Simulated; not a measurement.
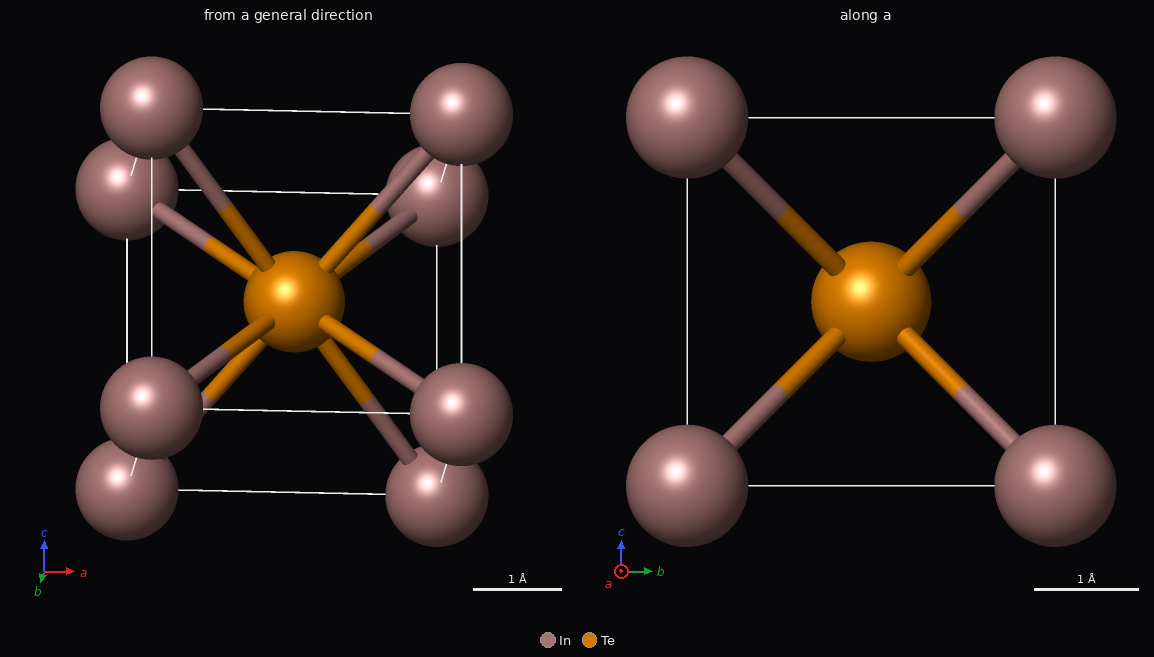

We look at a ball-and-stick model of the crystal from a general direction and along the a axis. Lines trace the edges of the conventional unit cell.

Q: Determine the stoichiometry.

A: InTe. The cell holds 1 In, 1 Te, counting shared atoms by their share.

Q: Give the crystal system and centring.

A: Primitive cubic.

Q: Identify the space group.

A: Pm-3m (No. 221), with In on 1a and Te on 1b.

Q: Does the bonding give isolated units, chains, sheets or a framework?

A: The bonds build a three-dimensional framework.

Its origin is a structure as deposited in the Crystallography Open Database. The cell was then strained or its atoms displaced on purpose. It was the input of a calculation with the program.

At this level of theory the cell isn't at rest (compressed, at 19 GPa), so its distances can differ from those at equilibrium, the more so the softer the solid.

Timing: the run behind this (2 atoms in its input) took 4.5 s (wall time) on one thread of Arm Neoverse V1, with a peak memory of 0.39 GiB. The host was shared, and the program was a development build.
